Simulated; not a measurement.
The coordinates of a crystal:

```yaml
crystal:
  lattice:
    - [3.42455, 0.00000, 0.00000]
    - [-1.71227, 2.96575, 0.00000]
    - [0.00000, 0.00000, 13.31108]
  atoms:
    - { symbol: Mo, position: [0.66667, 0.33333, 0.25000] }
    - { symbol: Mo, position: [0.33333, 0.66667, 0.75000] }
    - { symbol: Se, position: [0.33333, 0.66667, 0.37260] }
    - { symbol: Se, position: [0.66667, 0.33333, 0.87260] }
    - { symbol: Se, position: [0.33333, 0.66667, 0.12740] }
    - { symbol: Se, position: [0.66667, 0.33333, 0.62740] }
```

What crystal do these data define?

The structure is one of MoSe₂. It belongs to space group P6_3/mmc (No. 194) and has a primitive hexagonal lattice. The arrangement is known as 2H molybdenite (MoS₂) type. With Z = 2, the cell contains 2 Mo, 4 Se. Mo sits among six Se in a trigonal prismatic arrangement at 2.56 Å. Around each Se lie three Mo in a trigonal pyramidal arrangement at 2.56 Å. The contacts within bonding distance build MoSe2 layers parallel to (001).

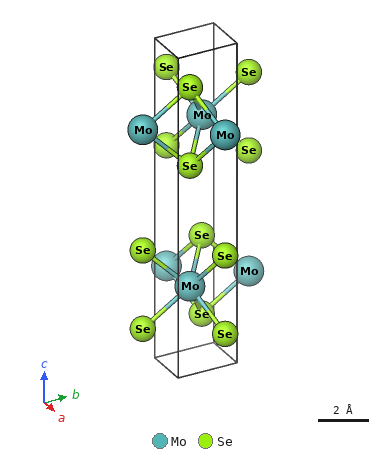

Structure drawing (ball-and-stick), viewed slightly off an axis. One conventional unit cell is framed, with atoms on its boundary repeated. Atoms of adjacent cells appear where they bond to atoms in the box. Colours: molybdenum teal, selenium green.

The cell started as a structure listed in the Materials Project. Later steps of the study changed the cell or its atoms. The atoms were relaxed in a fixed cell with DFT PBE+D3(BJ), scalar-relativistic, plane waves, PAW.

At this level of theory the cell isn't at rest (stretched, at -6 GPa), so its distances can differ from those at equilibrium, the more so the softer the solid.

Time and hardware: the PBE+D3(BJ) relaxation behind this (6 atoms in its input) needed 42 s (wall time) on one thread of Intel Xeon Platinum 8259CL (Skylake/Cascade Lake), with a peak memory of 0.53 GiB. Command: `dft run input.yaml --threads 1 --pin off --max-ram 2560MiB --backend cpu --events-out ev --progress --plain --runs-dir out`. The host was shared, and the program was a development build.
